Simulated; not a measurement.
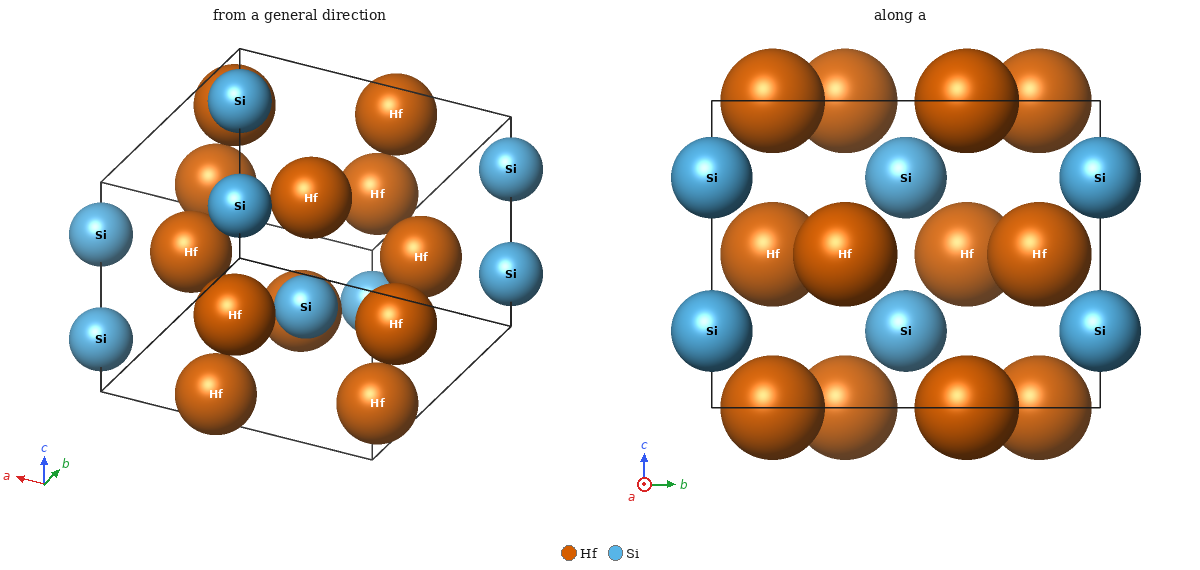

An orthographic spheres-only view of the structure, from a general direction and along the a axis. The wireframe shows the conventional unit cell.

Size of the cell: a = 6.496 Å, b = 6.496 Å, c = 5.132 Å, α = 90.00°, β = 90.00°, γ = 90.00°.

The composition is Hf₂Si.

What kind of lattice is this?

Answer. Body-centred tetragonal.

Space group?

Answer. I4/mcm (No. 140), with Hf on 8h and Si on 4a.

It derives from a structure listed in the Materials Project. It was relaxed with the program, DFT PBEsol, scalar-relativistic, plane waves, PAW under a constraint or pressure on the cell, so some stress remains.

The run behind this (6 atoms in its input) took 2.2 min (wall time) on one thread of AMD EPYC 7R43 (Zen 3), with a peak memory of 0.83 GiB. The host was shared with other jobs. The program was a development build.
